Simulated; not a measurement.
```cif
data_structure
_symmetry_space_group_name_H-M 'P 1'
_symmetry_Int_Tables_number 1
_cell_length_a 6.5654
_cell_length_b 6.5654
_cell_length_c 23.4294
_cell_angle_alpha 90.000
_cell_angle_beta 90.000
_cell_angle_gamma 120.000
_cell_volume 874.60
loop_
_atom_site_label
_atom_site_type_symbol
_atom_site_fract_x
_atom_site_fract_y
_atom_site_fract_z
_atom_site_occupancy
Se1 Se 0.66667 0.33333 0.34145 1
Se2 Se 0.66667 0.83333 0.34145 1
Se3 Se 0.16667 0.33333 0.34145 1
Se4 Se 0.16667 0.83333 0.34145 1
Mo1 Mo 0.49964 0.50010 0.41282 1
Mo2 Mo 0.49969 0.99949 0.41296 1
Mo3 Mo 0.00074 0.50057 0.41298 1
Mo4 Mo 0.00000 0.99992 0.41300 1
Se5 Se 0.66676 0.33379 0.48393 1
Se6 Se 0.66636 0.83275 0.48444 1
Se7 Se 0.16683 0.33328 0.48455 1
Se8 Se 0.16697 0.83375 0.48465 1
C1 C 0.97099 0.42153 0.63582 1
C2 C 0.74690 0.18473 0.63068 1
O1 O 0.53866 0.20289 0.62721 1
H1 H 0.12475 0.39798 0.64012 1
H2 H 0.96413 0.51905 0.67311 1
H3 H 0.99845 0.53056 0.59773 1
H4 H 0.75833 0.08724 0.59339 1
H5 H 0.72206 0.07575 0.66847 1
H6 H 0.55691 0.29984 0.59405 1
```

Computed without spin polarisation.

The calculation used DFT PBE+D3(BJ), scalar-relativistic, plane waves, PAW.

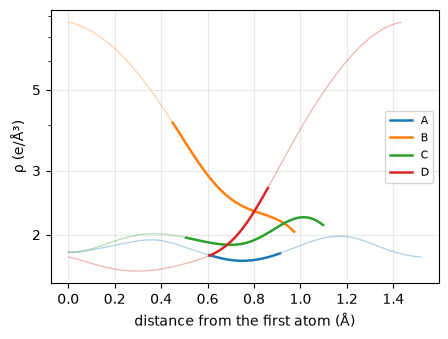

Mo4H6C2Se8O (slab). Valence pseudo-density along straight lines between neighbouring atoms. Thin, pale parts lie inside the atomic spheres.

In a PAW calculation such maps are meaningful between the atoms, not at the nuclei.

Question: Which curve belongs to which contact (C–C, C–H, C–O and O–H)? The first atom named is at distance zero.

Answer: Curve A: C–C (1.52 Å): ρ at the midpoint is about 1.7 e/Å³. Curve B: O–H (0.97 Å): the density is about 3.7 e/Å³ at the midpoint. Curve C: C–H (1.10 Å): ρ is about 1.9 e/Å³ halfway. Curve D: C–O (1.43 Å): the density is about 2 e/Å³ at the midpoint.

The PBE+D3(BJ) single point behind this (21 atoms in its input) took 16 s of wall time on 4 threads of Intel Xeon 6975P-C (Granite Rapids), with a peak memory of 2.4 GiB. Launch command: `dft run input.yaml --threads 4 --pin off --max-ram 10240MiB --backend cpu --events-out ev --progress --plain --runs-dir out`. The host was shared, so the time is rough. The program was a development build.
